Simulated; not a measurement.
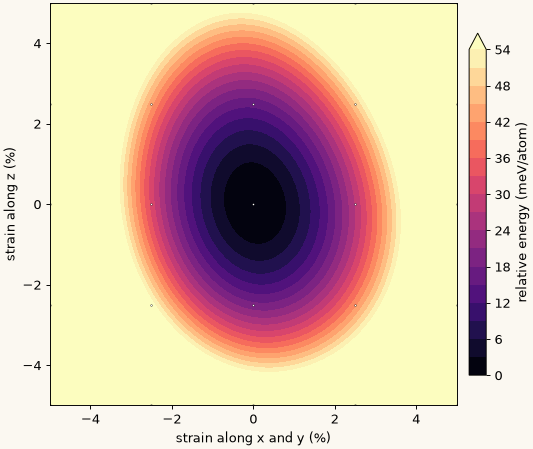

Nb₂O₅ (C2/m, No. 12; 7 atoms in the cell). The cell is strained homogeneously, by one strain along x and y and another along z, with fractional coordinates fixed. First axis: strain along x and y. Second axis: strain along z. The scan uses a 5 × 5 grid. Points are written as (first, second). All energies are given in meV/atom relative to the lowest grid point. The calculation used DFT PBEsol, scalar-relativistic, plane waves, PAW. Settings: cutoff 420 eV, k-mesh 8×8×8, gaussian smearing 0.05 eV, no spin polarisation.

In the figure: filled contours, dots at the grid points, one colour for all values above the top of the scale. Between grid points the surface is interpolated.

### Estimate the clamped-ion elastic constants that this map fixes.

With the cell volume of 97.3 Å³, the curvatures of the interpolated surface at its minimum give C₁₁ + C₂₂ + 2C₁₂ ≈ 1100 GPa, C₃₃ ≈ 640 GPa and C₁₃ + C₂₃ ≈ 92 GPa (clamped ions, Cartesian axes of the cell). A stretch of 1 % along z with free sides (kept equal in x and y) would change the in-plane lengths by about −0.09 %.
